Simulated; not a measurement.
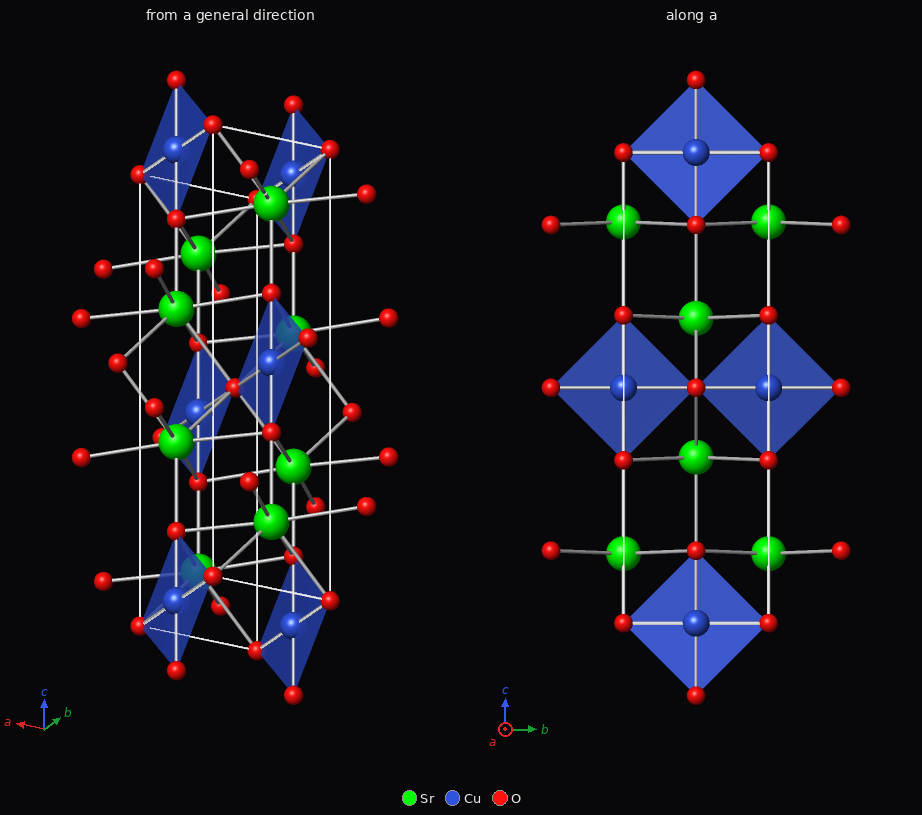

We look at a polyhedral model of the crystal from a general direction and along the a axis. One conventional unit cell is framed, with atoms on its boundary repeated. A few atoms beyond the faces are included.

The composition is Sr$_{2}$CuO$_{3}$.

> How many neighbours does Cu have, and of what kind?

Four O in a square planar arrangement.

> What is Sr bonded to?

Seven O.

> How do the bonded atoms link up through the crystal?

With all bonds counted the structure is a three-dimensional framework. Leaving out the bonds to Sr, what remains is CuO3 chains along [010].

> Which coordination polyhedra are shown, and how do they join?

The polyhedra are CuO4 squares; they share corners.

The model was built from a structure as deposited in the Crystallography Open Database. Earlier steps of the study, as a rule a relaxation of our own, may have changed the cell and positions, so they can lie some per cent off the listed ones. A calculation with the program used it as input.

A run of the PBEsol single point behind this (6 atoms in its input) took 12 s of wall time on 2 threads of AMD EPYC 9R45 (Zen 5), with a peak memory of 0.69 GiB. The host was shared, so the time is rough. The program was a development build.
